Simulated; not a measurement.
## Geometry relaxation of Zn8Sn8O23 (charge −1) (part 3 of 3)

Continued. System: Zn8Sn8O23 (defect cell, 39 atoms in the cell, total charge −1). Method: DFT PBE, scalar-relativistic, plane waves, PAW, spin-polarised; cutoff 420 eV, 2×2×2 k-mesh, Gaussian smearing of 0.01 eV, collinear spins. The structure derives from a Materials Project entry. It belongs to a series of runs on one base structure; here: O vacancy (site f), charge -1, atoms relaxed at the host's cell, started again with a moment of 3 μB.

### File populations.tsv, continued
```
20	O	1_2P	-	2.553614	2.553613
21	O	0_2S	-	0.902940	0.902940
21	O	1_2P	-	2.572907	2.572907
22	O	0_2S	-	0.902062	0.902062
22	O	1_2P	-	2.568732	2.568732
23	O	0_2S	-	0.901026	0.901026
23	O	1_2P	-	2.570351	2.570351
24	O	0_2S	-	0.901287	0.901287
24	O	1_2P	-	2.568785	2.568785
25	O	0_2S	-	0.905877	0.905877
25	O	1_2P	-	2.561809	2.561809
26	O	0_2S	-	0.905139	0.905139
26	O	1_2P	-	2.568071	2.568071
27	O	0_2S	-	0.901885	0.901885
27	O	1_2P	-	2.570343	2.570343
28	O	0_2S	-	0.903060	0.903060
28	O	1_2P	-	2.570980	2.570980
29	O	0_2S	-	0.914238	0.914238
29	O	1_2P	-	2.569826	2.569825
30	O	0_2S	-	0.907293	0.907293
30	O	1_2P	-	2.565273	2.565273
31	O	0_2S	-	0.906969	0.906969
31	O	1_2P	-	2.570699	2.570699
32	O	0_2S	-	0.902418	0.902418
32	O	1_2P	-	2.581299	2.581298
33	O	0_2S	-	0.900278	0.900278
33	O	1_2P	-	2.573670	2.573670
34	O	0_2S	-	0.905616	0.905616
34	O	1_2P	-	2.567318	2.567318
35	O	0_2S	-	0.904714	0.904714
35	O	1_2P	-	2.562542	2.562542
36	O	0_2S	-	0.901072	0.901072
36	O	1_2P	-	2.571840	2.571840
37	O	0_2S	-	0.906173	0.906173
37	O	1_2P	-	2.565392	2.565391
38	O	0_2S	-	0.905804	0.905804
38	O	1_2P	-	2.576527	2.576527
```

### Trajectory as extended XYZ (Å, eV, eV/Å), 2 frames, from step=1 to step=2
```
39
Lattice="-5.3716 -3.1013 4.7594 5.3716 -3.1013 4.7594 0.0000 6.2026 4.7594" Properties=species:S:1:pos:R:3:forces:R:3 step=1 energy=-87785.00213
Zn    0.1223    0.1662    5.0876   -0.0168  -0.0218   0.0092
Zn   -0.0260   -3.1042    9.8522    0.0006  -0.0010  -0.0024
Zn   -2.6802    1.5202    9.9759    0.0084   0.0133  -0.0017
Zn    2.6824    1.5327    9.9997    0.0000  -0.0011   0.0013
Zn    0.0162    0.0116    9.0677   -0.0011   0.0024   0.0059
Zn   -0.0030    3.1661    4.2808    0.0045   0.0055   0.0046
Zn    2.6773   -1.6216    4.3673    0.0020   0.0027  -0.0026
Zn   -2.8131   -1.5311    4.2060    0.0040  -0.0103  -0.0020
Sn   -0.0056   -0.0091    2.1086    0.0070   0.0120  -0.0005
Sn   -0.1116   -2.9338    6.6809   -0.0180  -0.0150  -0.0037
Sn   -2.6946    1.5088    6.8919   -0.0017   0.0076   0.0050
Sn    2.7061    1.5436    6.9256    0.0026   0.0044   0.0020
Sn    0.0008    0.0463   12.1111   -0.0001   0.0012  -0.0048
Sn   -0.0033    3.0948    7.4023    0.0086   0.0043  -0.0118
Sn    2.6745   -1.5747    7.4370    0.0072   0.0060   0.0026
Sn   -2.6693   -1.6216    7.4344    0.0011  -0.0050  -0.0081
O     4.3206   -1.5698    6.0252    0.0018  -0.0004  -0.0005
O     1.6242    3.0553    5.9920    0.0002  -0.0001   0.0043
O     1.6484   -0.0457   10.7443    0.0033  -0.0044   0.0028
O     1.8583   -0.1295    6.0490    0.0040  -0.0016   0.0066
O    -3.3959   -0.2116    5.9493    0.0035   0.0081   0.0041
O    -0.7814    1.3653   10.6667    0.0022  -0.0020   0.0009
O    -0.7708    4.5002    5.9701   -0.0015   0.0031   0.0034
O    -0.8330    1.6854    6.0062   -0.0062   0.0045   0.0070
O    -0.8282   -1.4211   10.7678    0.0044  -0.0051  -0.0032
O    -3.5148   -2.9571    5.9590    0.0076  -0.0040  -0.0071
O     1.9222   -2.9379    5.9807    0.0020   0.0008   0.0048
O     1.0813    1.6078    8.3381   -0.0002  -0.0018   0.0017
O    -4.3020    1.6052    8.2984    0.0050   0.0040  -0.0082
O    -1.6934   -3.1338    8.4343   -0.0002  -0.0031   0.0075
O    -1.5915    0.0034    3.6051   -0.0060  -0.0058  -0.0046
O     0.8465   -1.7029    8.3683   -0.0018   0.0053   0.0036
O     0.8322    1.4114    3.5441   -0.0067  -0.0049  -0.0004
O     3.5537    2.9255    8.3141   -0.0040   0.0003   0.0004
O    -1.8558    2.9687    8.3203   -0.0084   0.0024  -0.0014
O    -1.8872    0.1064    8.2904    0.0020   0.0025  -0.0078
O     3.4662    0.1141    8.3388   -0.0024   0.0006  -0.0039
O     0.7562   -1.4084    3.5854    0.0035   0.0019  -0.0039
O     0.7321   -4.4378    8.2094   -0.0103  -0.0057   0.0009
39
Lattice="-5.3716 -3.1013 4.7594 5.3716 -3.1013 4.7594 0.0000 6.2026 4.7594" Properties=species:S:1:pos:R:3:forces:R:3 step=2 energy=-87785.00213
Zn    0.1223    0.1662    5.0876   -0.0167  -0.0217   0.0092
Zn   -0.0260   -3.1042    9.8522    0.0006  -0.0010  -0.0024
Zn   -2.6802    1.5202    9.9759    0.0083   0.0133  -0.0016
Zn    2.6824    1.5327    9.9997    0.0000  -0.0011   0.0014
Zn    0.0162    0.0116    9.0677   -0.0010   0.0024   0.0059
Zn   -0.0030    3.1661    4.2808    0.0045   0.0055   0.0045
Zn    2.6773   -1.6216    4.3673    0.0021   0.0028  -0.0027
Zn   -2.8131   -1.5311    4.2060    0.0040  -0.0103  -0.0021
Sn   -0.0056   -0.0091    2.1086    0.0070   0.0120  -0.0006
Sn   -0.1116   -2.9338    6.6809   -0.0180  -0.0150  -0.0038
Sn   -2.6946    1.5088    6.8919   -0.0018   0.0076   0.0049
Sn    2.7061    1.5436    6.9256    0.0026   0.0043   0.0019
Sn    0.0008    0.0463   12.1111   -0.0001   0.0012  -0.0047
Sn   -0.0033    3.0948    7.4023    0.0086   0.0043  -0.0118
Sn    2.6745   -1.5747    7.4370    0.0072   0.0060   0.0026
Sn   -2.6693   -1.6216    7.4344    0.0011  -0.0050  -0.0080
O     4.3206   -1.5698    6.0252    0.0019  -0.0004  -0.0006
O     1.6242    3.0553    5.9920    0.0003  -0.0001   0.0043
O     1.6484   -0.0457   10.7443    0.0034  -0.0044   0.0027
O     1.8583   -0.1295    6.0490    0.0040  -0.0015   0.0065
O    -3.3959   -0.2116    5.9493    0.0034   0.0082   0.0041
O    -0.7814    1.3653   10.6667    0.0022  -0.0020   0.0009
O    -0.7708    4.5002    5.9701   -0.0015   0.0032   0.0033
O    -0.8330    1.6854    6.0062   -0.0063   0.0045   0.0070
O    -0.8282   -1.4211   10.7678    0.0043  -0.0052  -0.0033
O    -3.5148   -2.9571    5.9590    0.0075  -0.0040  -0.0072
O     1.9222   -2.9379    5.9807    0.0019   0.0008   0.0048
O     1.0813    1.6078    8.3381   -0.0003  -0.0018   0.0017
O    -4.3020    1.6052    8.2984    0.0049   0.0040  -0.0082
O    -1.6934   -3.1338    8.4343   -0.0004  -0.0031   0.0076
O    -1.5915    0.0034    3.6051   -0.0061  -0.0058  -0.0045
O     0.8465   -1.7029    8.3683   -0.0018   0.0053   0.0036
O     0.8322    1.4114    3.5441   -0.0067  -0.0048  -0.0003
O     3.5537    2.9255    8.3141   -0.0039   0.0003   0.0004
O    -1.8558    2.9687    8.3203   -0.0084   0.0025  -0.0014
O    -1.8872    0.1064    8.2904    0.0020   0.0024  -0.0077
O     3.4662    0.1141    8.3388   -0.0023   0.0005  -0.0038
O     0.7562   -1.4084    3.5854    0.0035   0.0019  -0.0039
O     0.7321   -4.4378    8.2094   -0.0102  -0.0058   0.0010
```

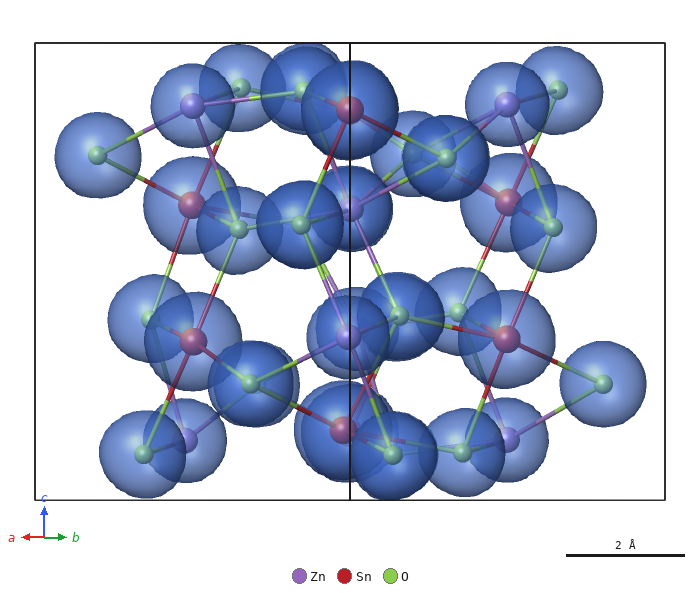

Fig. 1: Isosurface of the valence pseudo-density at 1 e/Å³ (blue), seen along [110]. Sticks mark near contacts. The outline is the calculation cell. At this value the density breaks into separate islands; it holds about 70 % of the electrons treated as valence (semicore included). It is pinched off along the Zn–O (1.99 Å), Sn–O (2.04 Å), Zn–O (2.03 Å) and Zn–O (2.08 Å) contacts. On the grid the lowest density along these lines, outside the cores, is 0.58 e/Å³ (Zn–O, 1.99 Å), 0.71 e/Å³ (Sn–O, 2.04 Å), 0.52 e/Å³ (Zn–O, 2.03 Å) and 0.46 e/Å³ (Zn–O, 2.08 Å). In a PAW calculation such maps are meaningful between the atoms, not at the nuclei.

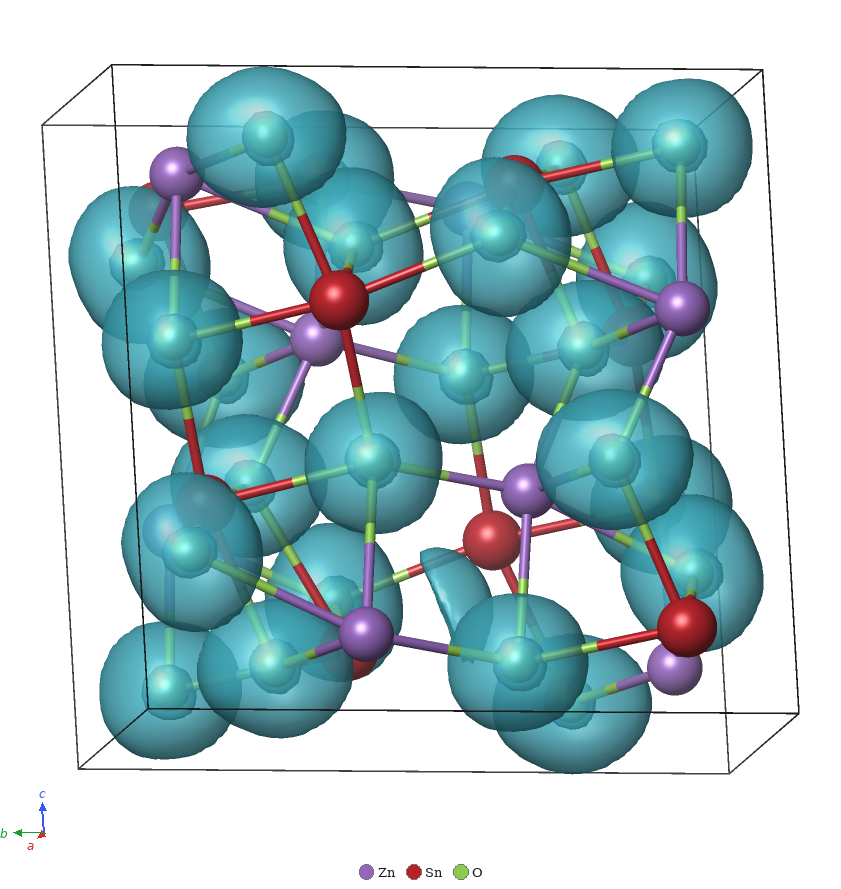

Fig. 2: Isosurface of the ELF at 0.65 (cyan), seen at an oblique angle. Core shells and regions of very low density are left out. Sticks mark near contacts. The outline is the calculation cell. Values along some short contacts: Zn–O (1.99 Å): the ELF is about 0.25 at the midpoint (a polar contact without a shared pair, in a metal). Sn–O (2.04 Å): the ELF is about 0.25 at the midpoint; no shared pair; the contact is polar.

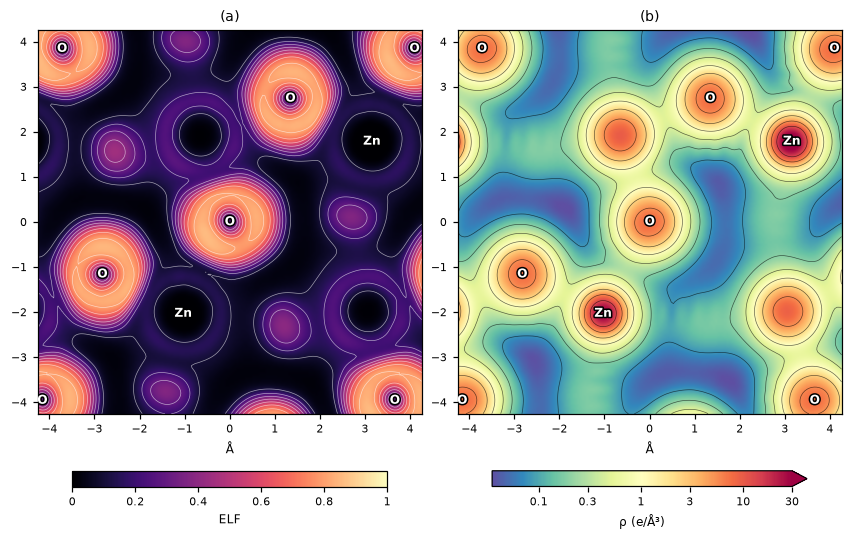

Fig. 3: (a) ELF; (b) valence electron density on the (010) plane of the calculation cell. Zn–O (2.02 Å): ρ is about 0.54 e/Å³ halfway; the ELF is about 0.25 at the midpoint (a polar contact without a shared pair, in a metal). Zn–O (2.05 Å): ρ at the midpoint is about 0.5 e/Å³; the ELF is about 0.20 at the midpoint (no shared pair; the contact is polar). Away from the nuclei the density in this plane falls to 0.04 e/Å³ at its lowest.

This output came from the following input.

### Input file
```yaml
crystal:
  lattice:
    - [-5.3716179633, -3.1013050771, 4.7593783794]
    - [5.3716179633, -3.1013050771, 4.7593783794]
    - [0.0, 6.2026101541, 4.7593783794]
  atoms:
    - { symbol: Zn, position: [0.3360047906, 0.3587673395, 0.3741867918], spin: 0.75 }
    - { symbol: Zn, position: [0.8592658563, 0.854419649, 0.3563733853] }
    - { symbol: Zn, position: [0.8664703189, 0.3675088192, 0.8620739812] }
    - { symbol: Zn, position: [0.3683049717, 0.8676637891, 0.8650840208] }
    - { symbol: Zn, position: [0.6329408903, 0.6359636719, 0.6363154238] }
    - { symbol: Zn, position: [0.1299411268, 0.1293880639, 0.6401111566] }
    - { symbol: Zn, position: [0.1438058515, 0.6422235242, 0.1315804002] }
    - { symbol: Zn, position: [0.6387075095, 0.1150146769, 0.1300121443], spin: 0.75 }
    - { symbol: Sn, position: [0.1486945199, 0.1476433232, 0.1466972424] }
    - { symbol: Sn, position: [0.6359694642, 0.6151868526, 0.1525782037], spin: 0.75 }
    - { symbol: Sn, position: [0.6524216171, 0.1507807206, 0.6448565627] }
    - { symbol: Sn, position: [0.1502059215, 0.6539909468, 0.6509615219] }
    - { symbol: Sn, position: [0.8456677894, 0.8458091563, 0.8532013121] }
    - { symbol: Sn, position: [0.3524214355, 0.3518129574, 0.8510699907] }
    - { symbol: Sn, position: [0.3565402477, 0.8544363648, 0.3516178636] }
    - { symbol: Sn, position: [0.8562980229, 0.3593630514, 0.346396965], spin: 0.75 }
    - { symbol: O, position: [0.1041834469, 0.9085142274, 0.2532598458] }
    - { symbol: O, position: [0.1042850899, 0.4066485792, 0.7480465922] }
    - { symbol: O, position: [0.601516939, 0.908394451, 0.7475954333] }
    - { symbol: O, position: [0.2576421175, 0.6035919377, 0.4097399392] }
    - { symbol: O, position: [0.7441376436, 0.1119422424, 0.3939298176] }
    - { symbol: O, position: [0.7464271683, 0.6009610035, 0.8938132393] }
    - { symbol: O, position: [0.2480322605, 0.1045457715, 0.9018182963] }
    - { symbol: O, position: [0.4076165213, 0.2525454646, 0.6018051563] }
    - { symbol: O, position: [0.9076036682, 0.7534248817, 0.6014063978] }
    - { symbol: O, position: [0.9034281371, 0.2491058566, 0.0995226654] }
    - { symbol: O, position: [0.397834045, 0.7556819534, 0.1031037837] }
    - { symbol: O, position: [0.396919068, 0.5982262227, 0.7567810663] }
    - { symbol: O, position: [0.8953699467, 0.0944896409, 0.7537294571] }
    - { symbol: O, position: [0.9167531064, 0.6015058724, 0.2538835121] }
    - { symbol: O, position: [0.4004441301, 0.1041688145, 0.2528511239] }
    - { symbol: O, position: [0.5988216514, 0.7564017304, 0.40306192] }
    - { symbol: O, position: [0.0949076524, 0.249831346, 0.3999146046] }
    - { symbol: O, position: [0.0942923432, 0.7558645801, 0.8967276946] }
    - { symbol: O, position: [0.5959404565, 0.2504494761, 0.9018098767] }
    - { symbol: O, position: [0.7505777595, 0.3992491837, 0.5920721899] }
    - { symbol: O, position: [0.2552542077, 0.9005335136, 0.5962844766] }
    - { symbol: O, position: [0.2564165356, 0.3971869998, 0.0997381245] }
    - { symbol: O, position: [0.7453114186, 0.8815984204, 0.097977804] }
  host:
    lattice:
      - [2.6858089816, 1.5506525385, 4.7593783794]
      - [-2.6858089816, 1.5506525385, 4.7593783794]
      - [0.0, -3.1013050771, 4.7593783794]
    atoms:
      - { symbol: Zn, position: [0.3663585562, 0.3663585562, 0.3663585562] }
      - { symbol: Zn, position: [0.6336414438, 0.6336414438, 0.6336414438] }
      - { symbol: Sn, position: [0.1501688642, 0.1501688642, 0.1501688642] }
      - { symbol: Sn, position: [0.8498311358, 0.8498311358, 0.8498311358] }
      - { symbol: O, position: [0.0505505877, 0.4454694456, 0.7597792598] }
      - { symbol: O, position: [0.7597792598, 0.0505505877, 0.4454694456] }
      - { symbol: O, position: [0.4454694456, 0.7597792598, 0.0505505877] }
      - { symbol: O, position: [0.9494494123, 0.5545305544, 0.2402207402] }
      - { symbol: O, position: [0.5545305544, 0.2402207402, 0.9494494123] }
      - { symbol: O, position: [0.2402207402, 0.9494494123, 0.5545305544] }
total_charge: -1
basis:
  ecutwfc: 420
  xc_grid: 2
kpoints:
  mp_grid: { grid: [2, 2, 2], shift: [0.5, 0.5, 0.5] }
hamiltonian:
  xc: pbe
scf:
  occupations: { method: gaussian, width: 0.01 }
output:
  forces: true
  stress: false
  eigenvalues: true
  populations: true
  charged_corrections:
    defect_position: [0.60262435, 0.40516492, 0.24801002]
    epsilon: [[13.6397, 0.0, 0.0], [0.0, 13.6397, 0.0], [0.0, 0.0, 22.4588]]
  write_density: true
  write_potential: true
  elf: true
  volumetric_format: npy
magnetization:
  spin_polarized: true
relax:
  adjacent_minimum: "off"
  f_tol: 0.025
  max_steps: 45
```

Launch command:
```bash
dft run input.yaml --threads 4 --pin off --max-ram 10240MiB --backend cpu --events-out ev --progress --plain --runs-dir out
```

### Summary

- outcome: converged
- electrons treated: 347
- free energy: −87785.0021 eV
- Fermi energy: 11.009 eV
- gap on the k-point mesh: none (metallic)
- net moment of the cell: 0.00 μB
- integrated absolute moment: 0.00 μB
- final volume: 475.72 Å³
- largest force (length of the vector) at the end: 0.029 eV/Å
- hardware: 4 threads of Intel Xeon (Sapphire Rapids), 32 GiB of memory available, shared host
- wall time: 76 s (CPU time 4.6 min)
- peak memory: 2.4 GiB

### Remarks

The program warns: starting moments were lost or changed.
